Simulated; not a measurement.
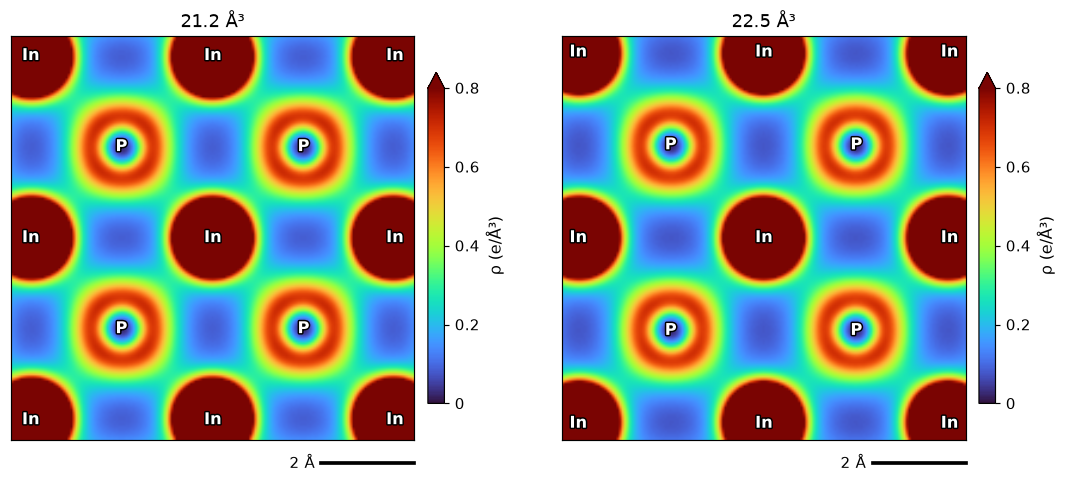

InP. The valence charge density (pseudo) of cells scaled evenly to different volumes (given per atom above each panel), on the (110) plane of each (indices in the axes of the cell below), at one length scale and on one colour scale.

A structure from a database of computed crystals, not necessarily the ambient phase.

Theory: Kohn-Sham DFT of a periodic cell, PBE0, built-in PAW.

The density is the valence pseudo-density of a PAW calculation; it isn't the true density close to the nuclei.

The largest cell:

```yaml
crystal:
  lattice:
    - [0.00000, 2.82314, 2.82314]
    - [2.82314, 0.00000, 2.82314]
    - [2.82314, 2.82314, 0.00000]
  atoms:
    - { symbol: In, position: [0.00000, 0.00000, 0.00000] }
    - { symbol: P, position: [0.50000, 0.50000, 0.50000] }
```

| volume (Å³/atom) | In–P contact in the plane (Å) | ρ at its midpoint (e/Å³) | pressure (GPa) | 
| --- | --- | --- | --- |
| 21.23 | 2.769 | 0.298 | −2.7 | 
| 21.65 | 2.787 | ? | ? | 
| 22.50 | 2.823 | 0.274 | −6.6 | 

What values belong in the row with question marks?

Over the known rows ln ρ falls by 1.55 per Å of In–P distance (the line through the two), which gives 0.290 e/Å³ at 2.787 Å; the calculation gives 0.290 e/Å³. For the pressure, a straight line in volume between the neighbouring rows gives −4.0 GPa; the calculation gives −4.2.

Cost: 3 timed runs behind this (PBE0 single point; inputs of 2 atoms) needed 13 to 15 s of wall time each, on 2 threads of Arm Neoverse N1. Launch command: `dft run input.yaml --threads 2 --pin off --max-ram 5632MiB --backend cpu --events-out ev --progress --plain --runs-dir out`. The hosts were shared, and the program was a development build.
